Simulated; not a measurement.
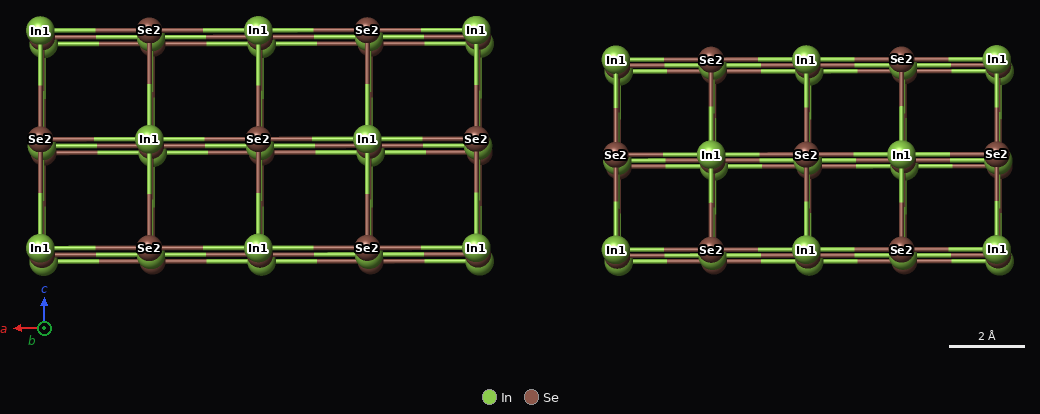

Two geometries of crystalline InSe (a generated structure, set up in Fm-3m) (coarse preliminary run), drawn at one scale. One is the start of a relaxation, the other its converged end. The picture is a ball-and-stick view of the conventional cell (4 times the calculation's cell), repeated 2 × 1 × 1 with one cell outlined, seen from a free direction. Lengths and directions refer to the drawn axes.

The calculation used DFT r2SCAN, scalar-relativistic, plane waves, PAW. (plane-wave cutoff 500 eV; k-point mesh 6 × 6 × 6; occupations gaussian; smearing width 0.1 eV; no spin polarisation; cell and atoms relaxed; force threshold 0.05 eV/Å; at most 60 steps)

Which one is relaxed?

Answer. The left one is the relaxed one. Case: Y → In on all its sites, cell and atoms relaxed. Over 4 accepted moves (5 points after the start) the energy falls by 2.033 eV per cell of the calculation. All forces vanish by symmetry, so only the cell relaxes. The pressure goes from 56.53 to −0.02 GPa. At 1 point the geometry stayed and the basis and grid were re-selected for the new cell (energy shift of 4.4 meV per cell of the calculation at most each time). No atom moves by more than 0.005 Å relative to the cell. Cell: a = b = c 5.136 → 5.880 Å (+14.5 %). Volume +50.0 %. Among the contacts that change: In1–Se2 2.568 → 2.940 Å. The space group stays Fm-3m (No. 225). Cost: 15 s on 1 thread of Arm Neoverse V2 (shared host), peak memory 0.47 GiB.
